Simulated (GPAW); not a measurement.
# ZnO (zincite) (P6_3mc) in GPAW: further runs, part 2 of 4

GPAW 26.7.0.

## Step 3: Band structure, r2SCAN

File run.py:

```python
from ase import Atoms
from ase.dft.bandgap import bandgap
from ase.io import write
from ase.units import GPa
from gpaw import GPAW, PW

atoms = Atoms(['Zn', 'Zn', 'O', 'O'],
              cell=[[3.249308, 0.0, 0.0],
                    [-1.624654, 2.8139832727, 0.0],
                    [0.0, 0.0, 5.205709]],
              scaled_positions=[[0.6666666667, 0.3333333333, 0.0],
                                [0.3333333333, 0.6666666667, 0.5],
                                [0.3333333333, 0.6666666667, 0.87901],
                                [0.6666666667, 0.3333333333, 0.37901]],
              pbc=True)

calc = GPAW(mode=PW(800),
            xc='MGGA_X_R2SCAN+MGGA_C_R2SCAN',
            kpts={'size': (8, 8, 4), 'gamma': True},
            occupations={'name': 'fermi-dirac', 'width': 0.05},
            nbands=31,
            convergence={'density': 1e-05, 'energy': 1e-05},
            maxiter=150,
            txt='gpaw.txt')
atoms.calc = calc
energy = atoms.get_potential_energy()
forces = atoms.get_forces()
stress = atoms.get_stress()
calc.write('gs.gpw')
write('result.traj', atoms)
print(f'Energy: {energy:.6f} eV')
print('Forces (eV/A):')
print(forces.round(4))
print('Stress (GPa):', (stress / GPa).round(3))
print('Fermi level:', round(calc.get_fermi_level(), 4), 'eV')
print(f'Gap: {bandgap(calc)[0]:.4f} eV, direct: {bandgap(calc, direct=True)[0]:.4f} eV')

path = atoms.cell.bandpath('GMKGALHA,LM,KH', npoints=80, eps=1e-4)
bs_calc = calc.fixed_density(kpts=path, symmetry='off', nbands=45,
                             convergence={'bands': 'CBM+6.0', 'eigenstates': 1e-6}, txt='bands.txt')
bs = bs_calc.band_structure()
bs.write('bs.json')
print(f'Gap on the path: {bandgap(bs_calc)[0]:.4f} eV')
```

Potentials or basis: GPAW PAW data sets (gpaw-data 1.2.1), pw.

Launch:

```bash
$ OMP_NUM_THREADS=1 python run.py
```

gpaw.txt:

```text
__  _  _
 | _ |_)|_||  |
 |__||  | ||/\| - 26.7.0

Input parameters:
  mode=PW(ecut=800.0),
  convergence={'density': 1e-05, 'energy': 1e-05},
  kpts=MonkhorstPack(size=(8, 8, 4), gamma=True),
  maxiter=150,
  nbands=31,
  occupations=Occupations(name='fermi-dirac', width=0.05),
  xc=XC(name='MGGA_X_R2SCAN+MGGA_C_R2SCAN')

Diagonalizing LCAO Hamiltonian
Converting LCAO to pw mode

        O

        Zn

           O

           Zn

Atoms  # Å, Bohr magnetons
|   | symbol |         x |        y |        z |    initial magnetic moments |
|---|--------|-----------|----------|----------|-----------------------------|
| 0 |     Zn |  1.624654 | 0.937994 | 0.000000 | ( 0.0000,  0.0000,  0.0000) |
| 1 |     Zn | -0.000000 | 1.875989 | 2.602854 | ( 0.0000,  0.0000,  0.0000) |
| 2 |      O | -0.000000 | 1.875989 | 4.575870 | ( 0.0000,  0.0000,  0.0000) |
| 3 |      O |  1.624654 | 0.937994 | 1.973016 | ( 0.0000,  0.0000,  0.0000) |

Unit cell  # Å
| periodic |         x |        y |        z |  lengths |     angles |
|----------|-----------|----------|----------|----------|------------|
|      yes |  3.249308 | 0.000000 | 0.000000 | 3.249308 |  90.000000 |
|      yes | -1.624654 | 2.813983 | 0.000000 | 3.249308 |  90.000000 |
|      yes |  0.000000 | 0.000000 | 5.205709 | 5.205709 | 120.000000 |

Number of symmetries: 6
Symmetry operations  # r_c * U_cc + t_c -> r_c
|   | kind |            matrix            |
|---|------|------------------------------|
| 0 |  σ   |  1, 1, 0,  0,-1, 0,  0, 0, 1 |
| 1 |  E   |  1, 0, 0,  0, 1, 0,  0, 0, 1 |
| 2 |  C3  |  0, 1, 0, -1,-1, 0,  0, 0, 1 |
| 3 |  σ   |  0,-1, 0, -1, 0, 0,  0, 0, 1 |
| 4 |  σ   | -1, 0, 0,  1, 1, 0,  0, 0, 1 |
| 5 |  C3  | -1,-1, 0,  1, 0, 0,  0, 0, 1 |

BZ-sampling:
  Number of BZ points: 256
  Number of IBZ points: 35

  Monkhorst-Pack size: [8, 8, 4]
  Monkhorst-Pack shift: [0.0625, 0.0625, 0.125]

K-points  # in reciprocal-cell coordinates
|     |                                coordinates |     weight |
|-----|--------------------------------------------|------------|
|   0 | (  0.00000000,   0.00000000,   0.00000000) | 0.00390625 |
|   1 | (  0.00000000,   0.00000000,   0.25000000) | 0.00781250 |
|   2 | (  0.00000000,   0.00000000,   0.50000000) | 0.00390625 |
|   3 | (  0.12500000,   0.00000000,  -0.25000000) | 0.02343750 |
|   4 | (  0.12500000,   0.00000000,   0.00000000) | 0.02343750 |
|   5 | (  0.12500000,   0.00000000,   0.25000000) | 0.02343750 |
|   6 | (  0.12500000,   0.00000000,   0.50000000) | 0.02343750 |
|   7 | (  0.25000000,  -0.12500000,   0.00000000) | 0.02343750 |
|   8 | (  0.25000000,  -0.12500000,   0.25000000) | 0.04687500 |
|   9 | (  0.25000000,  -0.12500000,   0.50000000) | 0.02343750 |
| ... |                                            |            |
|  34 | (  0.50000000,   0.50000000,   0.50000000) | 0.01171875 |

Plane wave coefficients: 2474
Cutoff: 800.0 eV

[... 69 lines left out ...]

Reference energy: -101804.357908  # eV

eigensolver:
  PPCG
  Converge bands: occupied
  niter=2

density mixing:
  MSR1-Mixer
  Pratt-step length: 0.05
  Maximum mixing coefficient: 0.75
  Old densities: 10
  SVD Regularization: 0.005
  Good broyden scale: 1.0
  Trust region scale: 1.0
  Backstep threshold: 4.0
  History deletion threshold: 6.0
  Fourier metric: weight=20.0, sigma=0.015

occupation numbers:
  Fermi-Dirac:
    width: 0.0500  # eV

poisson solver:
  ecut: 6400.0  # eV

xc functional:
  name: MGGA_X_R2SCAN+MGGA_C_R2SCAN with 2 nearest neighbor stencil

convergence criteria:
- Maximum integral of absolute [dens]ity change: 1e-05 electrons / valence electron
- Maximum [total energy] change in last 3 cyles: 1e-05 eV / valence electron
- Maximum integral of absolute [eigenst]ate change: 4e-08 eV^2 / valence electron
maximum number of iterations: 150

SCF iterations
|iter     | |      energy | eigst |  dens |
|---------|-|-------------|-------|-------|
|iter:   1| |  -44.218651 | +0.48 |       |
|iter:   2| |  -36.385430 | -0.86 | -1.00 |
|iter:   3| |  -36.461298 | -0.77 | -1.01 |
|iter:   4| |  -34.728362 | -0.98 | -1.08 |
|iter:   5| |  -34.661434 | -2.12 | -1.67 |
|iter:   6| |  -34.677876 | -2.10 | -1.98 |
|iter:   7| |  -34.677786 | -4.57 | -3.08 |
|iter:   8| |  -34.677829c| -5.02 | -3.42 |
|iter:   9| |  -34.677829c| -6.50 | -4.37 |
|iter:  10| |  -34.677828c| -7.48c| -4.75 |
|iter:  11| |  -34.677828c| -8.20c| -5.27c|

Converged in 11 steps
Energy contributions relative to reference atoms: (reference = -101804.357908)

Energy contributions:
  Kinetic:          65.648832
  Coulomb:         -57.420305
  Zero:              0.261674
  External:          0.000000
  Xc:              -43.168030
  Entropy:          -0.000000
  Spinorbit:         0.000000
  ----------------------------
  Free energy:     -34.677828
  Extrapolated:    -34.677828

dipole moment: (0.000012, -0.000007, -8.190864)  # |e|*Ang

Fermi level: 4.226
Eigenvalues  # (at kpt = [0.000, 0.000, 0.000])
| band index |      eig [eV] | occ [0-2] |
|------------|---------------|-----------|
|          0 |       -15.486 |     2.000 |
|        ... |               |           |
|         10 |        -0.735 |     2.000 |
|         11 |        -0.735 |     2.000 |
|         12 |        -0.484 |     2.000 |
|         13 |         2.745 |     2.000 |
|         14 |         2.745 |     2.000 |
|         15 |         3.500 |     2.000 |
[... 8 lines left out ...]
|         24 |        18.604 |     0.000 |
|         25 |        18.605 |     0.000 |
|        ... |               |           |
|         30 |        24.179 |     0.000 |

Gap: 1.237 eV
Transition (v -> c):
  (s=0, k=0, n=17, [0.00, 0.00, 0.00]) -> (s=0, k=0, n=18, [0.00, 0.00, 0.00])
No difference between direct/indirect transitions

Forces  # eV/Ang
|        x |        y |        z |
|----------|----------|----------|
| -0.00000 |  0.00000 | -0.06809 |  # Zn   0
|  0.00000 | -0.00000 | -0.06787 |  # Zn   1
|  0.00000 |  0.00000 |  0.06986 |  # O    2
|  0.00000 |  0.00000 |  0.06706 |  # O    3

Stress tensor  # eV/Ang^3
|         x |        y |        z |
|-----------|----------|----------|
|  0.013803 | 0.000000 | 0.000000 |
| -0.000000 | 0.013803 | 0.000000 |
|  0.000000 | 0.000000 | 0.003527 |

# Writing to gs.gpw (mode='')
```

bands.txt:

```text
Diagonalizing LCAO Hamiltonian
Converting LCAO to pw mode
convergence criteria:
- Maximum integral of absolute [eigenst]ate change: 1e-06 eV^2 / valence electron
maximum number of iterations: 150

SCF iterations
|iter     | |      energy | eigst |  dens |
|---------|-|-------------|-------|-------|
[... 86 lines left out ...]
         [0.5       , 0.        , 0.        ],
         [0.33333333, 0.33333333, 0.        ],
         [0.33333333, 0.33333333, 0.07142857],
         [0.33333333, 0.33333333, 0.14285714],
         [0.33333333, 0.33333333, 0.21428571],
         [0.33333333, 0.33333333, 0.28571429],
         [0.33333333, 0.33333333, 0.35714286],
         [0.33333333, 0.33333333, 0.42857143],
         [0.33333333, 0.33333333, 0.5       ]])),
  maxiter=150,
  nbands=45,
  occupations=Occupations(name='fermi-dirac', width=0.05),
  symmetry=Symmetry(point_group=False, time_reversal=False),
  xc=XC(name='MGGA_X_R2SCAN+MGGA_C_R2SCAN')
```

Run time: 8.5 min. Hardware: 1 thread of Arm Neoverse V1, shared host; peak memory 0.53 GiB.

Results:

| Quantity | Value |
| --- | --- |
| Free energy | -34.6778 eV |
| Pressure | -1.7 GPa |
| Largest force | 0.070 eV/Å |
| Band gap on the k mesh | 1.24 eV, direct |
| Band gap along the path | 1.24 eV, direct |

Forces in eV/Å, atoms in the order of the input:
```
Zn   0.000  0.000 -0.068
Zn   0.000  0.000 -0.068
O    0.000  0.000  0.070
O    0.000  0.000  0.067
```

Stress tensor (GPa, compression positive):
```
-2.21  0.00  0.00
 0.00 -2.21  0.00
 0.00  0.00 -0.57
```

Levels at the corners of the path, in eV from the valence-band top:
```csv
point,band 15,band 16,band 17,band 18,band 19,band 20
Γ,-0.83,-0.08,0.00,0.00,1.24,5.84
M,-2.85,-2.33,-1.29,-0.85,6.40,7.34
K,-3.53,-1.94,-1.94,-1.73,8.13,8.40
Γ,-0.83,-0.08,0.00,0.00,1.24,5.84
A,-0.41,-0.41,-0.41,-0.41,3.93,3.93
L,-1.54,-1.54,-1.38,-1.38,6.25,6.25
H,-2.70,-2.70,-1.26,-1.26,8.49,8.49
A,-0.41,-0.41,-0.41,-0.41,3.93,3.93
L,-1.54,-1.54,-1.38,-1.38,6.25,6.25
M,-2.85,-2.33,-1.29,-0.85,6.40,7.34
K,-3.53,-1.94,-1.94,-1.73,8.13,8.40
H,-2.70,-2.70,-1.26,-1.26,8.49,8.49
```

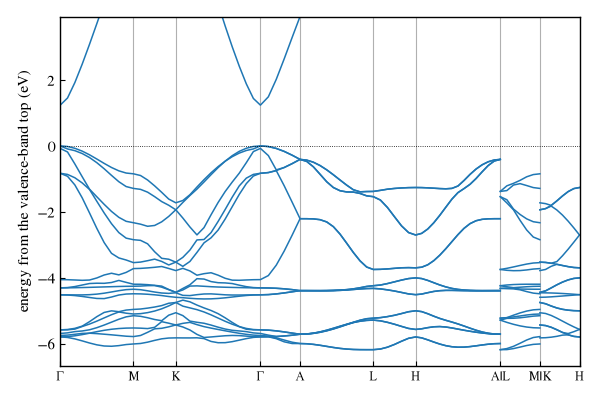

Bands along the path. Deeper bands lie below the picture.

Caveat: the PAW data sets were made with another functional, which shifts forces and pressure a little.

[end of part 2 of 4]
